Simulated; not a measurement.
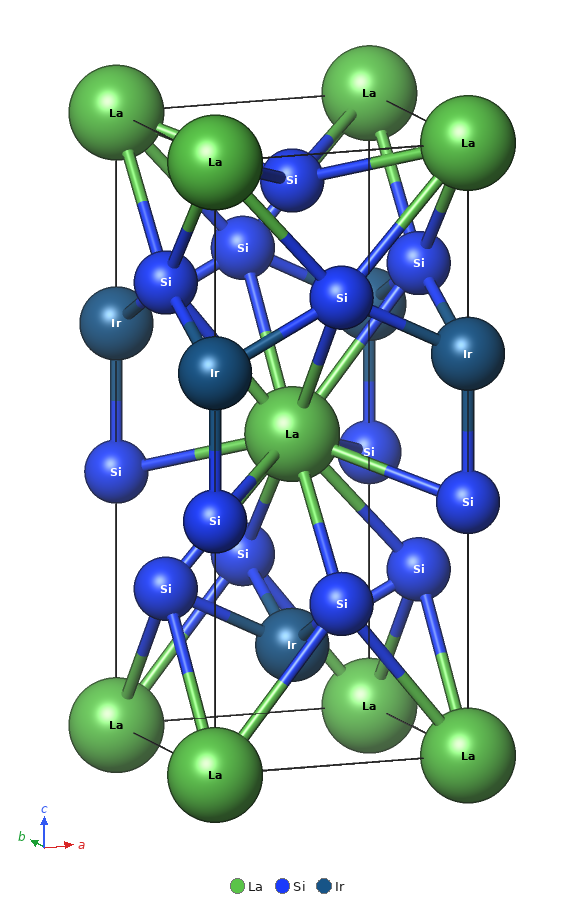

Shown here is a ball-and-stick view of the crystal, taken slightly off an axis. The box is the conventional unit cell; atoms on or close to its faces, edges and corners are drawn wherever they repeat. Cell: a = 4.29 Å, b = 4.29 Å, c = 9.87 Å, α = 90.00°, β = 90.00°, γ = 90.00°.

Origin of the cell: a structure as deposited in the Crystallography Open Database. Earlier steps of the study may have refined or changed the cell and positions. A calculation with the program used it as input.

Describe the crystal.

The stoichiometry is LaSi₃Ir. Space group I4mm (No. 107), lattice body-centred tetragonal. Content of the cell: 2 La, 6 Si, 2 Ir (Z = 2). La is surrounded by twelve Si at about 3.1 to 3.4 Å. Ir is linked to five Si at about 2.4 Å. The bonds build a three-dimensional framework.

Calculation details: DFT r2SCAN, scalar-relativistic, plane waves, PAW; a basis cut at 500 eV, k-points about 0.21 Å⁻¹ apart, Gaussian smearing of 0.05 eV, no spin polarisation.

Metal or not?

No gap: in this calculation bands cross the Fermi level.

What are the atomic charges by Bader's partition?

La +1.57 e; Si -0.26 to +0.41 e; Ir -2.14 e.

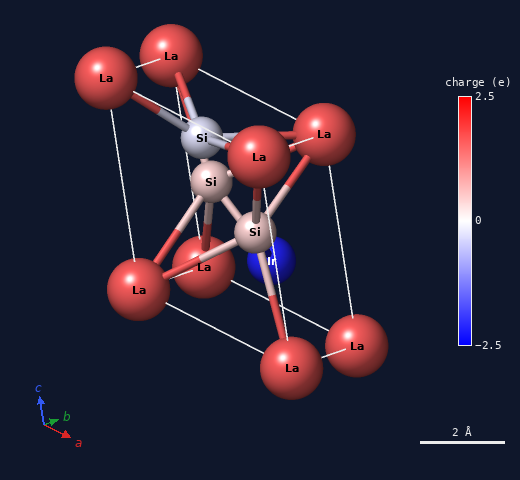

The atoms coloured by those charges. The run's cell of 5 atoms is drawn in a reduced setting, so axes and origin can differ from the first picture.

Is the structure in equilibrium?

Yes. The largest force is 0.01 eV/Å. The pressure is 0.0 GPa, close to zero.

Time and hardware: a run of the r2SCAN single point behind this (5 atoms in its input) took 89 s of wall time on 4 threads of Arm Neoverse V1, with a peak memory of 1.3 GiB. The command was `dft run input.yaml --threads 4 --pin off --max-ram 8192MiB --backend cpu --events-out ev --progress --plain --runs-dir out`. The host was shared with other jobs. The program was a development build.
